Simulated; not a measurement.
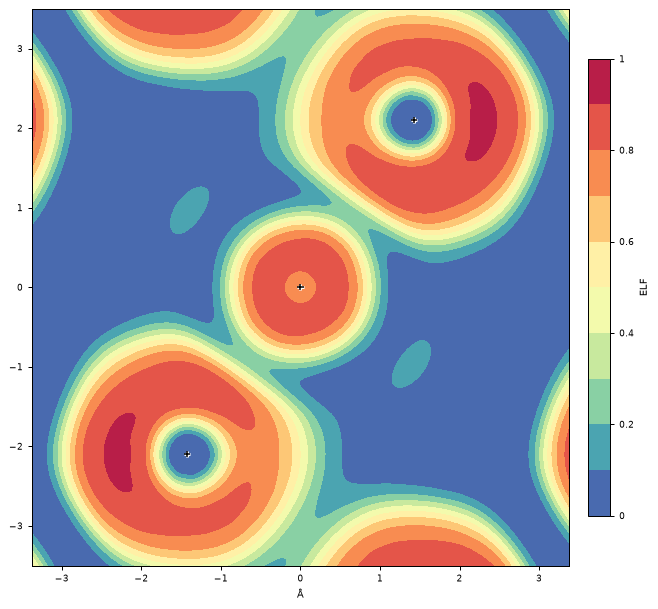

The electron localisation function on a plane through atoms (crosses mark nuclei in the plane).

The calculation used an electronic-structure code, DFT PBE, plane waves, PAW.

Candidates:
A. Ru, a = 2.72 Å, b = 2.72 Å, c = 4.30 Å, α = 90.00°, β = 90.00°, γ = 120.00°. Space group P6₃/mmc; computed without spin polarisation.
B. HfS$_{2}$, a = 3.64 Å, b = 3.64 Å, c = 6.06 Å, α = 90.00°, β = 90.00°, γ = 120.00°. Space group P-3m1; a cell that goes back to a database of computed crystals (as listed there, or changed since), not necessarily the ambient phase.

Q: Which system is this?

A: Candidate B: HfS$_{2}$ on the (110) plane of the conventional cell, which holds Hf and S. Hf–S (2.54 Å): the ELF peaks at about 0.85 in the valence shell of S, 0.8 Å from its nucleus, and is about 0.40 at the midpoint.

Timing: of two timed runs behind this (inputs of 2 to 3 atoms), the shorter needed 5.3 s of wall time and the longer 11 s, on one thread of Arm Neoverse V1. The hosts were shared with other jobs. The program was a development build.
